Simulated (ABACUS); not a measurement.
# Pb (Lead) (Fm-3m) in ABACUS: convergence with wavefunction cutoff

Aim: find how far wavefunction cutoff must go before the results for Pb (Lead) settle, at PBE. This setting moves, with any that are tied to it; all else stays.

Program: ABACUS 3.10.1. These are calculated values, not measurements. Logs are shortened: lines on timing, memory, paths and dates and some standing lists are left out, and cuts for length are marked.

## (1) The crystal as given

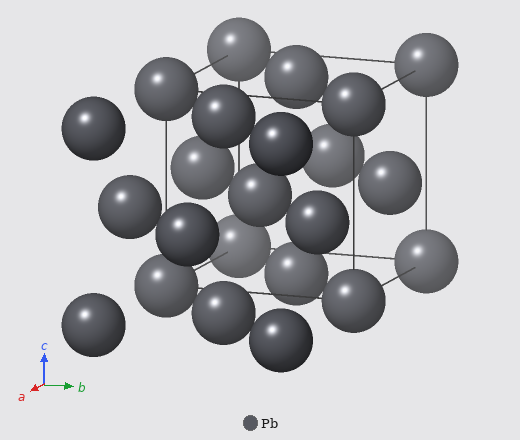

The structure, seen slightly off an axis (lead dark grey).

## (2) With wavefunction cutoff 22 Ry

File INPUT:

```
INPUT_PARAMETERS
suffix              Pb
calculation         scf
basis_type          pw
pseudo_dir          ./
symmetry            1
dft_functional      pbe
ecutwfc             22
pseudo_rcut         10
nspin               1
nbands              11
ks_solver           dav
smearing_method     mv
smearing_sigma      0.00734986
scf_thr             1e-08
scf_nmax            100
mixing_type         broyden
mixing_beta         0.7
cal_force           1
cal_stress          1
kpar                4
```

File STRU:

```
ATOMIC_SPECIES
Pb 207.2000 Pb_ONCV_PBE-1.2.upf

LATTICE_CONSTANT
1.8897261246

LATTICE_VECTORS
0.0000000000 2.4750200000 2.4750200000
2.4750200000 0.0000000000 2.4750200000
2.4750200000 2.4750200000 0.0000000000

ATOMIC_POSITIONS
Direct

Pb
0.0
1
0.0000000000 0.0000000000 0.0000000000 1 1 1
```

File KPT:

```
K_POINTS
0
Gamma
7 7 7 0 0 0
```

Potentials or basis: SG15 ONCV 1.2 PBE, plane waves.

On the command line:

```
OMP_NUM_THREADS=1 mpirun -np 4 abacus > log
```

running log:

```text
ABACUS v3.10.1

               Atomic-orbital Based Ab-initio Computation at UStc

 ------------------------------------------------------------------------------------

 READING GENERAL INFORMATION
                           global_out_dir = OUT.Pb/
                           global_in_card = INPUT
                               pseudo_dir = ./
                              orbital_dir =
                                    DSIZE = 4
                                    GSIZE = 1

 READING UNITCELL INFORMATION
                                    ntype = 1
                  lattice constant (Bohr) = 1.88973
              lattice constant (Angstrom) = 1

 READING ATOM TYPE 1
                               atom label = Pb
                      L=0, number of zeta = 1
                      L=1, number of zeta = 1
                      L=2, number of zeta = 1
             number of atom for this type = 1

                        TOTAL ATOM NUMBER = 1
DIRECT COORDINATES
    atom                   x                   y                   z     mag                  vx                  vy                  vz
taud_Pb1            0.0000000000        0.0000000000        0.0000000000  0.0000        0.0000000000        0.0000000000        0.0000000000

                          Volume (Bohr^3) = 204.627
                             Volume (A^3) = 30.3225

 Lattice vectors: (Cartesian coordinate: in unit of a_0)
                   +0            +2.47502            +2.47502
             +2.47502                  +0            +2.47502
             +2.47502            +2.47502                  +0
 Reciprocal vectors: (Cartesian coordinate: in unit of 2 pi/a_0)
[... 247 lines left out ...]
 Density error is 1.04060851642e-10
                          Error Threshold = 1.55945803241e-10
----------------------------------------------------------
     Energy           Rydberg                 eV
----------------------------------------------------------
 E_KohnSham     -112.8119718467      -1534.8856197310
 E_KS(sigma->0) -112.8120195834      -1534.8862692214
 E_Harris       -112.8119259725      -1534.8849955802
 E_band         -1.3389870457        -18.2178533702
 E_one_elec     -22.3062048996       -303.4914873902
 E_Hartree      19.6121864743        266.8374862894
 E_xc           -14.0509287986       -191.1726938529
 E_Ewald        -96.0671200962       -1307.0602237582
 E_entropy(-TS) 0.0000954733         0.0012989809
 E_descf        0.0000000000         0.0000000000
 E_exx          0.0000000000         0.0000000000
 E_Fermi        0.8989721627         12.2311437567
----------------------------------------------------------

 charge density convergence is achieved
 final etot is -1534.8856197 eV
 EFERMI = 12.231143757 eV

 STATE ENERGY(eV) AND OCCUPATIONS    NSPIN == 1
 1/5 kpoint (Cartesian) = 0.0000 0.0000 0.0000 (339 pws)
       1       -4.80513     0.00583090
       2       -4.80513     0.00583090
       3       -4.80513     0.00583090
       4       -4.63477     0.00583090
       5       -4.63477     0.00583090
       6       0.590004     0.00583090
       7        19.7695        0.00000
       8        19.7695        0.00000
       9        19.7695        0.00000
      10        22.1360        0.00000
      11        23.6607        0.00000
[... 40 lines left out ...]
 5/5 kpoint (Cartesian) = 0.0000 0.0000 0.057720 (351 pws)
       1       -4.82589      0.0349854
       2       -4.77307      0.0349854
       3       -4.77307      0.0349854
       4       -4.71654      0.0349854
       5       -4.62289      0.0349854
       6        1.11294      0.0349854
       7        17.3352        0.00000
       8        18.0754        0.00000
       9        18.0754        0.00000
      10        21.0286        0.00000
      11        22.9331        0.00000

------------------------------------------------------------------------------------------
 TOTAL-FORCE (eV/Angstrom)
------------------------------------------------------------------------------------------
                       Pb1         0.0000000000         0.0000000000         0.0000000000
------------------------------------------------------------------------------------------

----------------------------------------------------------------
 TOTAL-STRESS (KBAR)
----------------------------------------------------------------
      -429.4534098492         0.0000000000         0.0000000000
         0.0000000000      -429.4534098492        -0.0000000000
         0.0000000000        -0.0000000000      -429.4534098492
----------------------------------------------------------------
 TOTAL-PRESSURE: -429.453410 KBAR

 --------------------------------------------
 !FINAL_ETOT_IS -1534.8856197309510208 eV
 --------------------------------------------
```

It took 1.1 s on 4 MPI ranks of Intel Xeon Platinum 8259CL at 2.50GHz (Skylake/Cascade Lake), shared host; peak memory 0.2 GiB.

Results:

* Free energy: -1534.8856 eV
* Pressure: -42.9 GPa
* Band gap on the k mesh: none (metal or under the smearing width)

## (3) With wavefunction cutoff 28 Ry

Edit INPUT of step 2 so:

```diff
@@ -7,3 +7,3 @@
 dft_functional      pbe
-ecutwfc             22
+ecutwfc             28
 pseudo_rcut         10
```

STRU is that of step 2.

KPT is that of step 2.

Potentials or basis: SG15 ONCV 1.2 PBE, plane waves.

On the command line:

```
OMP_NUM_THREADS=1 mpirun -np 4 abacus > log
```

It took 2 s on 4 MPI ranks of Intel Xeon Platinum 8259CL at 2.50GHz (Skylake/Cascade Lake), shared host; peak memory 0.2 GiB.

Results:

```yaml
Free_energy: -1535.9956 eV
Pressure: 0.7 GPa
Band_gap_on_the_k_mesh: none (metal or under the smearing width)
```

## (4) With wavefunction cutoff 35 Ry

Edit INPUT of step 3 so:

```diff
@@ -7,3 +7,3 @@
 dft_functional      pbe
-ecutwfc             28
+ecutwfc             35
 pseudo_rcut         10
```

STRU is that of step 3.

KPT is that of step 3.

On the command line:

```
OMP_NUM_THREADS=1 mpirun -np 4 abacus > log
```

Run time: 1.6 s. Hardware: 4 MPI ranks of Intel Xeon Platinum 8259CL at 2.50GHz (Skylake/Cascade Lake), shared host; peak memory 0.2 GiB.

What came out:

```yaml
Free_energy: -1536.0272 eV
Pressure: 2.9 GPa
Band_gap_on_the_k_mesh: none (metal or under the smearing width)
```

## (5) With wavefunction cutoff 44 Ry

Edit INPUT of step 4 so:

```diff
@@ -7,3 +7,3 @@
 dft_functional      pbe
-ecutwfc             35
+ecutwfc             44
 pseudo_rcut         10
```

STRU is that of step 4.

KPT is that of step 4.

On the command line:

```
OMP_NUM_THREADS=1 mpirun -np 4 abacus > log
```

Wall time 3 s (4 MPI ranks of Intel Xeon Platinum 8259CL at 2.50GHz (Skylake/Cascade Lake), shared host); peak memory 0.2 GiB.

Results:

* Free energy: -1536.0271 eV
* Pressure: 2.8 GPa
* Band gap on the k mesh: none (metal or under the smearing width)

## (6) With wavefunction cutoff 54 Ry

Edit INPUT of step 5 so:

```diff
@@ -7,3 +7,3 @@
 dft_functional      pbe
-ecutwfc             44
+ecutwfc             54
 pseudo_rcut         10
```

STRU is that of step 5.

KPT is that of step 5.

Potentials or basis: SG15 ONCV 1.2 PBE, plane waves.

On the command line:

```
OMP_NUM_THREADS=1 mpirun -np 4 abacus > log
```

Wall time 2.9 s (4 MPI ranks of Intel Xeon Platinum 8259CL at 2.50GHz (Skylake/Cascade Lake), shared host); peak memory 0.24 GiB.

The run converged. Its results:

| Quantity | Value |
| --- | --- |
| Free energy | -1536.0272 eV |
| Pressure | 2.9 GPa |
| Band gap on the k mesh | none (metal or under the smearing width) |

## (7) With wavefunction cutoff 63 Ry

Edit INPUT of step 6 so:

```diff
@@ -7,3 +7,3 @@
 dft_functional      pbe
-ecutwfc             54
+ecutwfc             63
 pseudo_rcut         10
```

STRU is that of step 6.

KPT is that of step 6.

On the command line:

```
OMP_NUM_THREADS=1 mpirun -np 4 abacus > log
```

Wall time 6 s (4 MPI ranks of Intel Xeon Platinum 8259CL at 2.50GHz (Skylake/Cascade Lake), shared host); peak memory 0.24 GiB.

The run converged. Its results:

- Free energy: -1536.0272 eV
- Pressure: 2.9 GPa
- Band gap on the k mesh: none (metal or under the smearing width)

## (8) With wavefunction cutoff 76 Ry

Edit INPUT of step 7 so:

```diff
@@ -7,3 +7,3 @@
 dft_functional      pbe
-ecutwfc             63
+ecutwfc             76
 pseudo_rcut         10
```

STRU is that of step 7.

KPT is that of step 7.

On the command line:

```
OMP_NUM_THREADS=1 mpirun -np 4 abacus > log
```

Wall time 7.8 s (4 MPI ranks of Intel Xeon Platinum 8259CL at 2.50GHz (Skylake/Cascade Lake), shared host); peak memory 0.28 GiB.

Results (log left out):

```
Free energy            : -1536.0272 eV
Pressure               : 2.9 GPa
Band gap on the k mesh : none (metal or under the smearing width)
```

## (9) With wavefunction cutoff 94 Ry

Edit INPUT of step 8 so:

```diff
@@ -7,3 +7,3 @@
 dft_functional      pbe
-ecutwfc             76
+ecutwfc             94
 pseudo_rcut         10
```

STRU is that of step 8.

KPT is that of step 8.

Potentials or basis: SG15 ONCV 1.2 PBE, plane waves.

On the command line:

```
OMP_NUM_THREADS=1 mpirun -np 4 abacus > log
```

Wall time 13 s (4 MPI ranks of Intel Xeon Platinum 8259CL at 2.50GHz (Skylake/Cascade Lake), shared host); peak memory 0.32 GiB.

The run converged. Its results:

```
Free energy            : -1536.0272 eV
Pressure               : 2.9 GPa
Band gap on the k mesh : none (metal or under the smearing width)
```

## (10) Result

```
wavefunction cutoff  energy less the tightest run, at zero smearing (meV/atom)  pressure (GPa)  SCF cycles  CPU time (s)
              22 Ry                                                    1141.65          -42.95           6           3.8
              28 Ry                                                      31.58            0.68           6           7.9
              35 Ry                                                      -0.02            2.87           6           5.9
              44 Ry                                                       0.06            2.85           7            12
              54 Ry                                                      -0.01            2.87           6            11
              63 Ry                                                      -0.01            2.87           6            23
              76 Ry                                                      -0.01            2.85           7            31
              94 Ry                                                       0.00            2.85           7            53
```

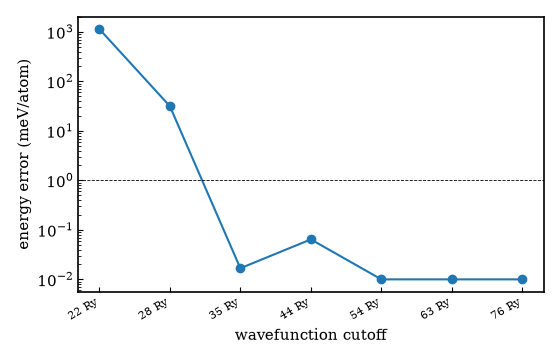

Size of the energy error against the tightest run, which is left out; errors under 0.01 meV/atom are drawn at 0.01, and the dashed line marks 1 meV/atom.

Against the tightest run, the energy stays within 1 meV/atom from 35 Ry on; the pressure stays within 0.1 GPa from 35 Ry on. The tightest run that finished is the yardstick and may itself not be fully converged.
